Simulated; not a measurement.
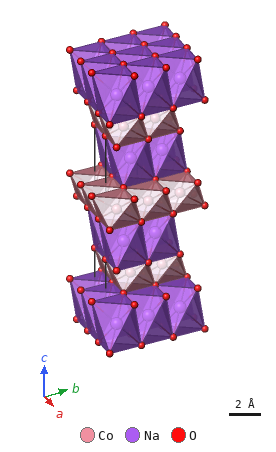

Starting structure of a crystal of NaCoO₂ (set up in R-3m). A polyhedral model of the conventional cell (3 times the calculation's cell), repeated 2 × 2 × 1 with one cell outlined, seen slightly off an axis. Lengths and directions refer to the drawn axes.

The run lets cell and atoms move.

All numbers below come from an electronic-structure code, Kohn-Sham DFT of a periodic cell, PBE, built-in PAW.

The input:
```yaml
crystal:
  lattice:
    - [1.4406845822, 0.8317796313, 5.146655142]
    - [-1.4406845822, 0.8317796313, 5.146655142]
    - [0.0, -1.6635592627, 5.146655142]
  atoms:
    - { symbol: Co, position: [0.5, 0.5, 0.5], spin: 2.0 }
    - { symbol: Na, position: [0.0, 0.0, 0.0] }
    - { symbol: O, position: [0.76940706, 0.76940706, 0.76940706] }
    - { symbol: O, position: [0.23059294, 0.23059294, 0.23059294] }
hamiltonian:
  xc: pbe
  pseudopotentials: { kind: paw }
magnetization:
  spin_polarized: true
kpoints:
  mp_grid: { grid: [11, 11, 11] }
scf:
  occupations: { method: fermi_dirac, width: 0.05 }
output:
  forces: true
  stress: true
  write_density: true
  write_potential: true
  elf: true
  volumetric_format: npy
relax:
  f_tol: 0.01
  max_steps: 40
  cell: { stress_tol: 0.05 }
```

Launched with:
```bash
dft run input.yaml --threads 2 --pin off --max-ram 5632MiB --backend cpu --events-out ev --progress --plain --runs-dir out
```

> What does the optimiser find from here?

The largest moves relative to the cell, 0.020 Å, are those of O atoms. Na and Co stay in place. The volume changes by +4.2 %, with a = b 2.881 → 2.927 Å (+1.6 %), c 15.440 → 15.595 Å (+1.0 %). Near-neighbour distances that change, for instance: Na–Na 2.881 → 2.927 Å, Na–O 2.299 → 2.342 Å, Co–O 1.934 → 1.952 Å. The space group stays R-3m (No. 166). After 4 accepted moves (6 points after the start) the energy has fallen by 8.1 meV per atom. Largest force component: 0.055 eV/Å at the start, 0.0011 eV/Å at the end. The pressure goes from 6.40 to 0.03 GPa. At 2 points the geometry stayed and the basis and grid were re-selected for the new cell (energy shift of 2.0 meV per atom at most each time). The program noted that the starting moments weren't kept.

After the run, drawn alike:

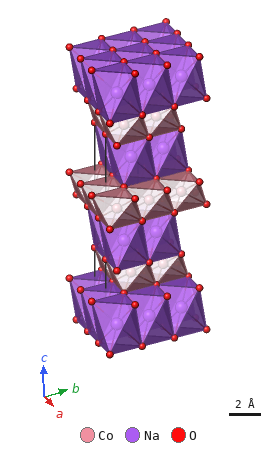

Limits of the set-up: only the magnetic order of this start and cell was tried (total moment 0.0 μB per cell).

Cost: the PBE cell relaxation behind this (4 atoms in its input) took 40 s of wall time on 2 threads of Intel Xeon Platinum 8488C (Sapphire Rapids), with a peak memory of 0.56 GiB. The host was shared, and the program was a development build.
